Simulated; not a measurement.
System: KMgF₃, space group Pm-3m (No. 221).

Structure:
```
CELL_PARAMETERS angstrom
3.98590 0.00000 0.00000
0.00000 3.98590 0.00000
0.00000 0.00000 3.98590
ATOMIC_POSITIONS crystal
K 0.50000 0.50000 0.50000
Mg 0.00000 0.00000 0.00000
F 0.00000 0.00000 0.50000
F 0.00000 0.50000 0.00000
F 0.50000 0.00000 0.00000
```

Method: all-electron LAPW DFT, no spin polarisation; energies at scaled volumes of the given cell, shape and fractions fixed, counted from the fit's minimum, third-order Birch-Murnaghan fit. Level: PBEsol.

k mesh 7×7×7; occupations Fermi–Dirac; smearing width 0.05 eV; potentials all electron LAPW, scalar relativistic; program settings basis error eV/atom 0.001.

Describe the result: the energy and pressure against volume. The volume takes the values 11.91, 12.16, 12.41, 12.67, 12.92, 13.17, 13.43 Å³/atom.

A third-order Birch–Murnaghan fit gives V0 = 12.71 Å³/atom, B0 = 72.1 GPa and B′ = 4.6. The energy is 13.13 meV/atom at volume 11.91 Å³/atom and 8.05 meV/atom at 13.43 Å³/atom; the lowest computed point is at volume 12.67 Å³/atom (0.04 meV/atom), and no other minimum shows. The pressure falls from 5.52 GPa at volume 11.91 Å³/atom to −3.47 GPa at 13.43 Å³/atom, and changes sign near 12.72 Å³/atom.

```json
{"volume (Å³/atom)": "11.91", "energy (meV/atom)": "13.13", "pressure (GPa)": "5.52"}
{"volume (Å³/atom)": "12.16", "energy (meV/atom)": "5.97", "pressure (GPa)": "3.58"}
{"volume (Å³/atom)": "12.41", "energy (meV/atom)": "1.71", "pressure (GPa)": "1.85"}
{"volume (Å³/atom)": "12.67", "energy (meV/atom)": "0.04", "pressure (GPa)": "0.29"}
{"volume (Å³/atom)": "12.92", "energy (meV/atom)": "0.71", "pressure (GPa)": "-1.10"}
{"volume (Å³/atom)": "13.17", "energy (meV/atom)": "3.45", "pressure (GPa)": "-2.35"}
{"volume (Å³/atom)": "13.43", "energy (meV/atom)": "8.05", "pressure (GPa)": "-3.47"}
```

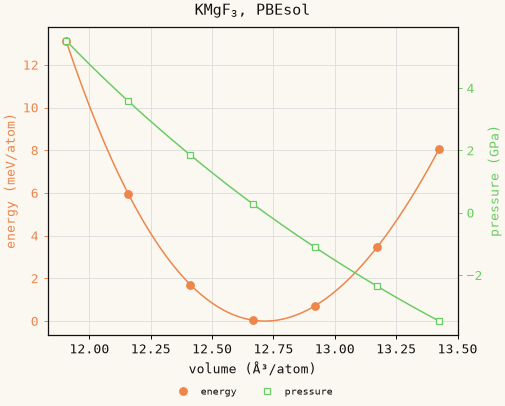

Cost: the PBEsol equation of state behind this (5 atoms in its input) needed 33 s of wall time on 4 threads of Intel Xeon Platinum 8375C (Ice Lake). The host was shared, so the time is rough. The program was a development build.
